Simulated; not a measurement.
# Run report: Ge, geometry relaxation (part 2 of 2)

The same run, continued: Ge (P-1, 2 atoms in the cell); DFT PBEsol, scalar-relativistic, plane waves, PAW, no spin polarisation; cutoff 420 eV, 10×10×10 k-mesh, Gaussian smearing of 0.15 eV. The structure derives from an entry of the Crystallography Open Database. It belongs to a series of runs on one base structure; here: all atoms moved at random, sigma 0.25 A a component; relaxed back.

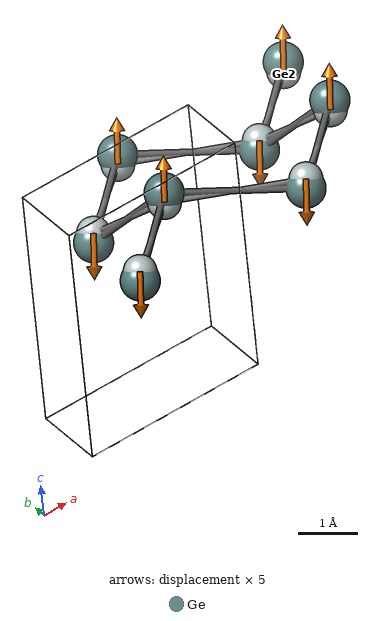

**Figure 1.** Start (faint) and end (solid) with the displacements as orange arrows, magnified 5 times (ball-and-stick view of the cell of the calculation, repeated 2 × 2 × 1, seen slightly off an axis). After 3 geometry steps the energy has fallen by 0.434 eV per cell of the calculation. Largest force component: 2.2 eV/Å at the start, 0.001 eV/Å at the end. Pressure: 2.30 GPa at the start and 0.01 GPa at the end. The largest moves relative to the cell, 0.16 Å, are those of Ge1 and Ge2. The drawn cell changes at constant volume: a 4.013 → 4.012 Å (0.0 %), b stays at 4.013 Å, c 4.013 → 4.016 Å (+0.1 %). Distances before and after: Ge1–Ge2 2.769 → 2.458 Å. Among the angles that change: Ge2–Ge1–Ge2 119.5° → 109.5°, Ge2–Ge1–Ge2 113.8° → 109.4°, Ge2–Ge1–Ge2 113.2° → 109.4°. The space group (tolerance 0.01 Å) goes from P-1 (No. 2) to Fd-3m (No. 227). A last SCF at the same geometry on a re-selected plane-wave basis shifts the energy by +0.0 meV per cell of the calculation. (Atoms are counted from 1 in the order of the input.)

```
basis re-selected at this cell: Δ(F+E_penalty+E_count) = +1.915e-6 eV, ΔP = -0.002 GPa vs the last step (what re-selecting the basis moved, of the pressure what is left beyond the Pulay correction that the steps carried, after the strain that the cell walked since its last selection, with what the two solves' SCF thresholds leave and, on support functions, any second-order correction that the steps lacked; it is no measure of the basis error at this ecutwfc). This SCF's stress stands 8.11e-2 GPa from its target on what of the cell is left free (relax.cell.stress_tol is 1.00e-1 GPa) and its largest allowed force component is 1.05e-3 eV/Å (relax.f_tol is 1.00e-2 eV/Å): within both
SCF converged after 6 iterations
Free energy (F): -8506.991007 eV
Harris-Foulkes:  -8506.991007 eV  (|F-HF|=4.73e-11)
Internal energy: -8506.990057 eV  (E = F + TS)
E sigma→0 (E₀):  -8506.990532 eV
Entropy (-TS):   -0.000950 eV (-0.475 meV/atom)
Fermi energy:    8.311783 eV
--- Per-component energies (eV) ---
  E_band       = -305.496617
  E_kinetic    = 222.993455
  E_local      = -4957.860430  (includes V_loc(G=0)·N_el)
  E_nonlocal   = 840.250127
  E_hartree    = 2172.537195
  E_xc         = -149.891361
  E_vxc        = -129.403655  (∫ρ·V_xc dr)
  E_paw        = -3958.206629  (= ΣΔE_a)
  E_vpaw       = -626.551466  (= ΣTr[D̂ρ^β])
  E_aug_tail   = 0.000715  (compensation charges beyond the density's cutoff)
  E_ewald      = -2678.649001
  E_core_change = 1.835872  (= ΣΔE_core)
  E_smearing   = -0.000950  (= −TS)
  E_closure    = -0.000000  (closes the sum)
  Σ components = -8506.991007   (vs F -8506.991007, Δ=0.00e0)
--- Forces (eV/Å), atoms counted from 1 ---
  atom   1  Ge     0.00073217     0.00104952    -0.00100343
  atom   2  Ge    -0.00073217    -0.00104952     0.00100343
  max |Σ_I F_I| component: 0.00e0 eV/Å
--- Stress (GPa, compression-positive) ---
        0.010102      -0.058202       0.000872
       -0.058202       0.002314       0.046079
        0.000872       0.046079       0.015045
  P = ⅓ Tr σ = 0.0092 GPa (0.092 kbar)
--- Band table (eV; the first three rows and the last of 504) ---
  k-point 0: bands = ["-16.4819", "-16.4814", "-16.4810", "-16.4459", "-16.4459", "-16.2400", "-16.2393", "-16.2388", "-16.2271", "-16.2270", "-4.4068", "8.2128", "8.3087", "8.3172", "8.3223", "10.8323", "10.8380", "10.8447"]
  k-point 1: bands = ["-16.4874", "-16.4871", "-16.4794", "-16.4383", "-16.4382", "-16.2482", "-16.2479", "-16.2418", "-16.2193", "-16.2191", "-4.2858", "6.4080", "8.0890", "8.0933", "9.2594", "11.1432", "11.1495", "11.3895"]
  k-point 2: bands = ["-16.4961", "-16.4958", "-16.4753", "-16.4244", "-16.4244", "-16.2600", "-16.2599", "-16.2466", "-16.2101", "-16.2099", "-3.9295", "4.4890", "7.6521", "7.6555", "9.0867", "11.7015", "11.7065", "12.9436"]
  k-point 503: bands = ["-16.5055", "-16.5052", "-16.4639", "-16.4051", "-16.4047", "-16.2740", "-16.2736", "-16.2598", "-16.2001", "-16.1996", "-2.3328", "0.7336", "6.9202", "6.9259", "8.4046", "12.0123", "12.0157", "15.2741"]
--- Relaxed structure (4 steps of the walk, 4 accepted, 1 SCFs on fresh bases) ---
  F+E_penalty+E_count = -8506.99100651 eV   max|allowed force component| = 1.050e-3 eV/Å   (the final SCF, on the basis selected at the relaxed cell)
  cell:  # Å, volume = 45.7097 Å³
    - [0.0014687355365847156, 2.8369202860904568, 2.8364036693466326]
    - [2.8377440324620924, 0.00032953894027376975, 2.837542865942943]
    - [2.8393936564487285, 2.8397091066734035, -0.0013200850463621467]
  atoms:
    - { symbol: Ge, position: [0.500140186510281, 0.5000315152895591, 0.4998340823362267] }
    - { symbol: Ge, position: [0.749859813489719, 0.7499684847104411, 0.7501659176637728] }
```

### Trajectory as extended XYZ (Å, eV, eV/Å), 5 frames, from step=1 to step=5
```
2
Lattice="0.0000 2.8379 2.8379 2.8379 0.0000 2.8379 2.8379 2.8379 0.0000" Properties=species:S:1:pos:R:3:forces:R:3 step=1 energy=-8506.55732 pressure_GPa=2.30
Ge    2.9092    2.9697    2.7728   -0.6795  -2.1930   0.4566
Ge    4.1855    4.1250    4.3219    0.6795   2.1930  -0.4566
2
Lattice="-0.0460 2.7868 2.8457 2.8030 -0.0070 2.8066 2.7704 2.7152 0.0256" Properties=species:S:1:pos:R:3:forces:R:3 step=2 energy=-8506.93568 pressure_GPa=3.93
Ge    2.7559    2.7424    2.8470    0.4333   0.1436  -0.4892
Ge    4.1534    4.1264    4.2504   -0.4333  -0.1436   0.4892
2
Lattice="0.0272 2.8189 2.8069 2.8322 0.0043 2.8298 2.8526 2.8622 -0.0161" Properties=species:S:1:pos:R:3:forces:R:3 step=3 energy=-8506.98646 pressure_GPa=0.51
Ge    2.8483    2.8442    2.8196    0.0454  -0.0038  -0.0520
Ge    4.2918    4.2626    4.2061   -0.0454   0.0038   0.0520
2
Lattice="0.0015 2.8369 2.8364 2.8377 0.0003 2.8375 2.8394 2.8397 -0.0013" Properties=species:S:1:pos:R:3:forces:R:3 step=4 energy=-8506.99101 pressure_GPa=0.01
Ge    2.8389    2.8384    2.8368    0.0007   0.0011  -0.0010
Ge    4.2593    4.2578    4.2540   -0.0007  -0.0011   0.0010
2
Lattice="0.0015 2.8369 2.8364 2.8377 0.0003 2.8375 2.8394 2.8397 -0.0013" Properties=species:S:1:pos:R:3:forces:R:3 step=5 energy=-8506.99101 pressure_GPa=0.01
Ge    2.8389    2.8384    2.8368    0.0007   0.0010  -0.0010
Ge    4.2593    4.2578    4.2540   -0.0007  -0.0010   0.0010
```

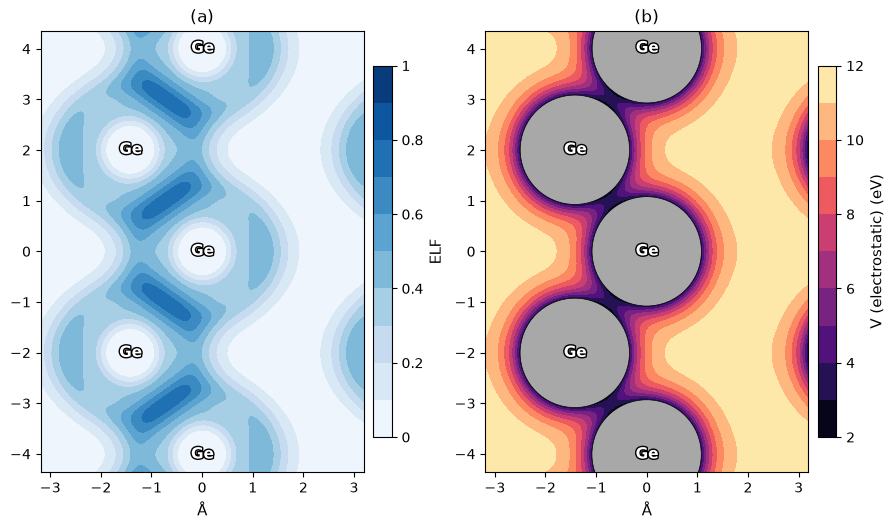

**Figure 2.** (a) electron localisation function; (b) electrostatic potential energy of an electron on the (110) plane of the conventional cell. Grey discs, where drawn, cover atomic cores. The section cuts through Ge sites. Outside the cores the potential energy rises away from the atoms and is highest about 2.4 Å from the nearest atoms; outside the discs it spans about 10 eV, and its zero is arbitrary. In a PAW calculation such maps are meaningful between the atoms, not at the nuclei.

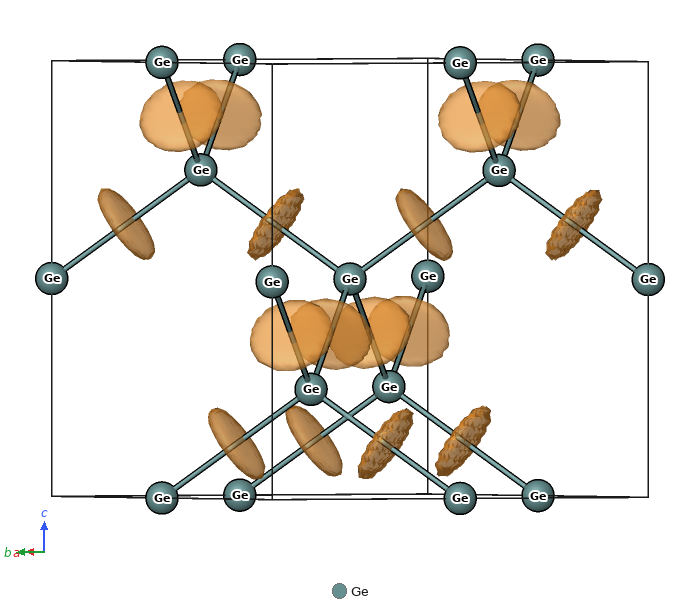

**Figure 3.** Isosurface of the ELF at 0.7 (orange), seen at an oblique angle. Only the valence region is drawn (cores and ρ < 0.01 e/Å³ removed). Sticks mark near contacts. The outline is the cell set on symmetry axes. Values along some short contacts: Ge–Ge (2.46 Å): the ELF peaks at about 0.75 between the atoms (localised, shared-pair bonding).

This output came from the following input.

### The input
```yaml
crystal:
  lattice:
    - [0.0, 2.8378807269, 2.8378807269]
    - [2.8378807269, 0.0, 2.8378807269]
    - [2.8378807269, 2.8378807269, 0.0]
  atoms:
    - { symbol: Ge, position: [0.4991884447, 0.4778844259, 0.5472558749] }
    - { symbol: Ge, position: [0.7508115553, 0.7721155741, 0.7027441251] }
basis:
  ecutwfc: 420
kpoints:
  mp_grid: { grid: [10, 10, 10] }
hamiltonian:
  xc: pbesol
scf:
  occupations: { method: gaussian, width: 0.15 }
output:
  forces: true
  stress: true
  eigenvalues: true
  write_density: true
  write_potential: true
  elf: true
  volumetric_format: npy
relax:
  adjacent_minimum: "off"
  f_tol: 0.01
  max_steps: 80
  cell: { stress_tol: 0.1 }
```

Command:
```bash
dft run input.yaml --threads 1 --pin off --max-ram 2560MiB --backend cpu --events-out ev --progress --plain --runs-dir out
```

### Key numbers

| quantity | value |
| --- | --- |
| outcome | converged |
| space group (tolerance 0.01 Å) | P-1 (2) → Fd-3m (227) |
| electrons treated | 28 |
| free energy | −8506.9910 eV |
| Fermi energy | 8.312 eV |
| gap on the k-point mesh | none (metallic) |
| pressure | 0.01 GPa |
| final volume | 45.71 Å³ |
| largest force (length of the vector) at the end | 0.002 eV/Å |
| final cell | a = 4.012 Å, b = 4.013 Å, c = 4.016 Å, α = 60.01°, β = 59.99°, γ = 59.98° |
| hardware | 1 thread of Oxide Virtual Turin-like (Zen 5), 32 GiB of memory available, shared host |
| wall time | 2.1 min |
| peak memory | 0.67 GiB |
